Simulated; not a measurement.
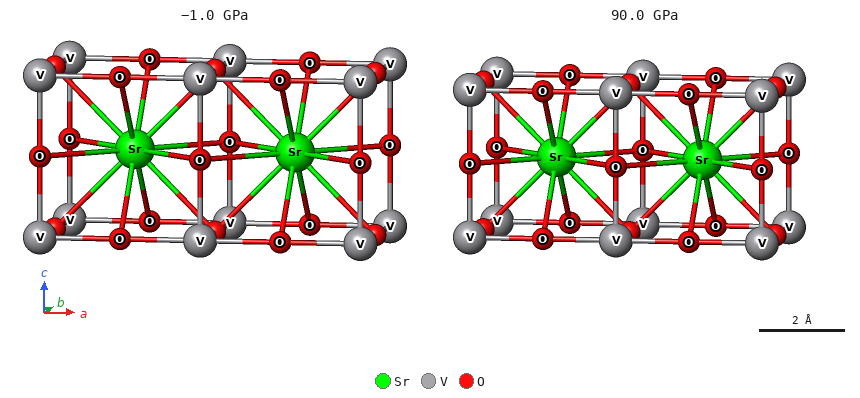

A crystal of SrVO$_{3}$ (set up in Pm-3m), relaxed (cell and atoms) at several target pressures. The picture shows the first and the last member. A ball-and-stick model of the cell of the calculation, repeated 2 × 1 × 1 with one cell outlined, seen slightly off an axis.

Computed with an electronic-structure code: DFT PBE, scalar-relativistic, plane waves, PAW. (plane-wave cutoff 420 eV; k-point mesh 10 × 10 × 10; occupations gaussian; smearing width 0.1 eV; collinear spin; cell and atoms relaxed; force threshold 0.008 eV/Å)

```json
{"pressure (GPa)": "−1.0", "volume (Å³/atom)": "11.559", "a (Å)": "3.866"}
{"pressure (GPa)": "0.0", "volume (Å³/atom)": "11.492", "a (Å)": "3.859"}
{"pressure (GPa)": "1.0", "volume (Å³/atom)": "11.428", "a (Å)": "3.852"}
{"pressure (GPa)": "4.0", "volume (Å³/atom)": "11.249", "a (Å)": "3.831"}
{"pressure (GPa)": "12.0", "volume (Å³/atom)": "?", "a (Å)": "?"}
{"pressure (GPa)": "25.0", "volume (Å³/atom)": "10.307", "a (Å)": "3.721"}
{"pressure (GPa)": "50.0", "volume (Å³/atom)": "9.556", "a (Å)": "3.629"}
{"pressure (GPa)": "90.0", "volume (Å³/atom)": "8.744", "a (Å)": "3.523"}
```

One row is withheld. What does the calculation give there?

Murnaghan's form V = V₀(1 + B′P/B₀)^(−1/B′), with V₀ = 11.492 Å³ from the row at zero pressure, fits the other rows with B₀ = 184 GPa and B′ = 3.91 (largest miss 0.006 Å³). At 12.0 GPa it gives 11.492 × (1 + 3.91 × 12.0/184)^(−1/3.91) = 10.843 Å³ per atom. The calculation gives 10.838 Å³/atom (a = 3.784 Å). The estimate is 0.005 Å³/atom too high. From the first member to the last: Sr–Sr 3.866 → 3.523 Å, Sr–V 3.348 → 3.051 Å, O–Sr 2.734 → 2.491 Å.

The whole series:

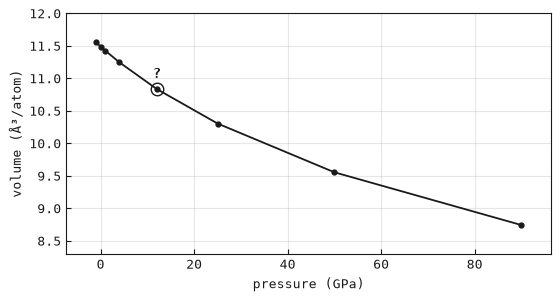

The cells carry a magnetic moment (0.3 to 0.0 μB per cell, summed over the sites, first to last member); only the order that this cell allows was tried.

Whether another phase lies lower wasn't checked.

Run times: 8 of the runs behind this (inputs of 5 atoms) needed 22 to 76 s of wall time each (median 44 s), on one thread of Intel Xeon Platinum 8175M (Skylake/Cascade Lake) or Intel Xeon at 2.7 GHz. For example: PBE cell relaxation, 76 s. Launch command: `dft run input.yaml --threads 1 --pin off --max-ram 2560MiB --backend cpu --events-out ev --progress --plain --runs-dir out`. The hosts were shared, and the program was a development build.
